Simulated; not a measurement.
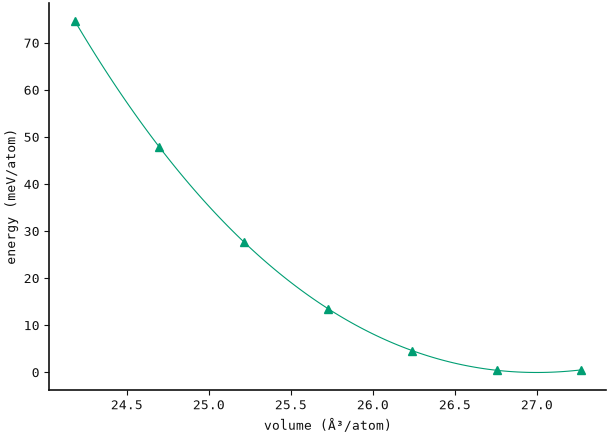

The figure shows the energy against volume for SnSe₂, space group P-3m1 (No. 164).

Starting cell:
```yaml
crystal:
  lattice:
    - [3.81100, 0.00000, 0.00000]
    - [-1.90550, 3.30042, 0.00000]
    - [0.00000, 0.00000, 6.13600]
  atoms:
    - { symbol: Sn, position: [0.00000, 0.00000, 0.00000] }
    - { symbol: Se, position: [0.66667, 0.33333, 0.75100] }
    - { symbol: Se, position: [0.33333, 0.66667, 0.24900] }
```

Calculation: plane-wave DFT, no spin polarisation; energies at scaled volumes of the given cell, shape and fractions fixed, counted from the fit's minimum, third-order Birch-Murnaghan fit. Level: r2SCAN.

- k mesh: 8×8×5
- occupations: Fermi–Dirac
- smearing width: 0.05 eV
- potentials: built-in PAW
- wave cutoff: 500 eV
- density cutoff: 2000 eV

This calculation gives: equilibrium volume 27.00 Å³/atom and bulk modulus 66.1 GPa.

Now the level changes from r2SCAN to LDA. The second calculation uses wave cutoff 420.0 eV. What happens?

The equilibrium volume falls from 27.00 to 26.02 Å³/atom (−3.6 %) and the bulk modulus rises from 66.1 to 69.1 GPa (+4.5 %).

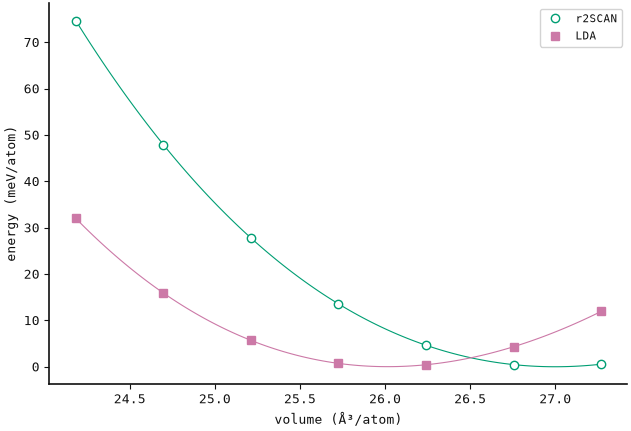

The two results together.

For both, limits of the calculation: the atomic fractions, and in a volume scan the shape, are frozen while scaling, which makes layered, chain and framework solids too stiff.

V0 and the bulk modulus come from third-order Birch–Murnaghan fits.

Wall times with 3 atoms in the input: LDA single point (7 runs), 1.2 to 1.8 s each; r2SCAN single point (7 runs), 2.7 to 3.1 s each; LDA equation of state, 11 s; r2SCAN equation of state, 20 s. They ran on 2 threads of Intel Xeon 6975P-C (Granite Rapids). The times give a sense of scale, and aren't a controlled comparison. The hosts were shared, and the program was a development build.
